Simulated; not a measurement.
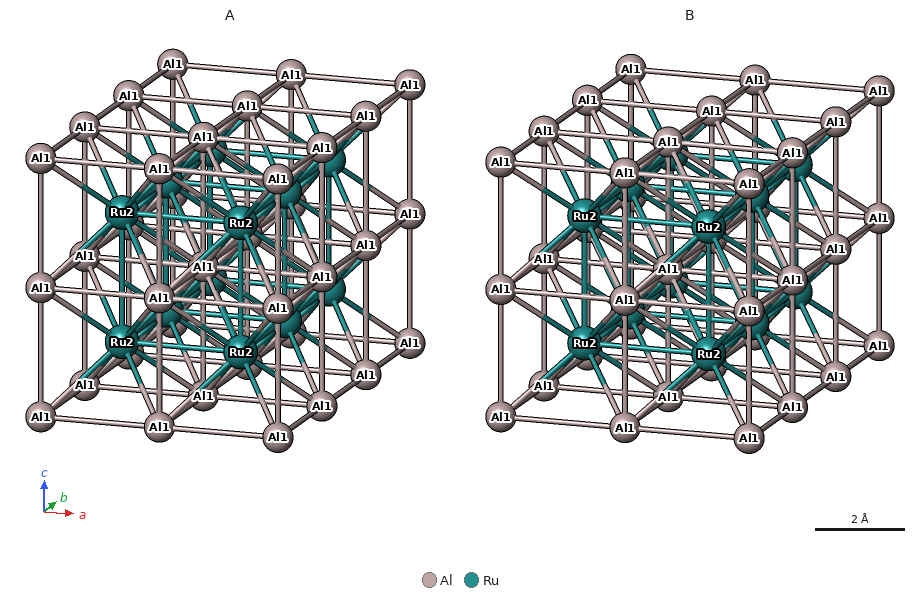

Two geometries of solid AlRu (set up in Pm-3m): one is the relaxed structure, the other was perturbed away from it. Style: ball-and-stick. Shown: the cell of the calculation, repeated 2 × 3 × 2 with one cell outlined, slightly off an axis.

The calculation used an electronic-structure code, DFT r2SCAN, scalar-relativistic, plane waves, PAW. Set-up: plane-wave cutoff 500 eV; k-point mesh 18 × 18 × 18; occupations gaussian; smearing width 0.1 eV; no spin polarisation.

> Which one is perturbed?

Structure A is the perturbed one. Uniaxial strain along a, −4.5 %, is applied. The b and c axes and the atoms are relaxed. The energy rises by 23.4 meV per atom. Pressure: −0.1 GPa before, 4.3 GPa after. The principal stresses (compression positive) are 13.0 GPa along a and none across it. The volume changes by −1.7 %, with a 2.982 → 2.848 Å (−4.5 %), b = c 2.982 → 3.026 Å (+1.5 %). No atom moves by more than 0.005 Å relative to the cell. Among the bonded contacts that change: Al–Al 2.982 → 2.848 to 3.026 Å, Ru–Ru 2.982 → 2.848 to 3.026 Å, Al–Ru 2.583 → 2.570 Å. The space group (tolerance 0.01 Å) goes from Pm-3m (No. 221) to P4/mmm (No. 123).

Wall times with 2 atoms in the input, where recorded: r2SCAN single point, 10 s on one thread of Arm Neoverse V1; r2SCAN cell relaxation, 1.9 min on one thread of Intel Xeon Platinum 8259CL (Skylake/Cascade Lake). Each time covers all that its run computed. The hosts were shared, so the times are rough. The program was a development build.
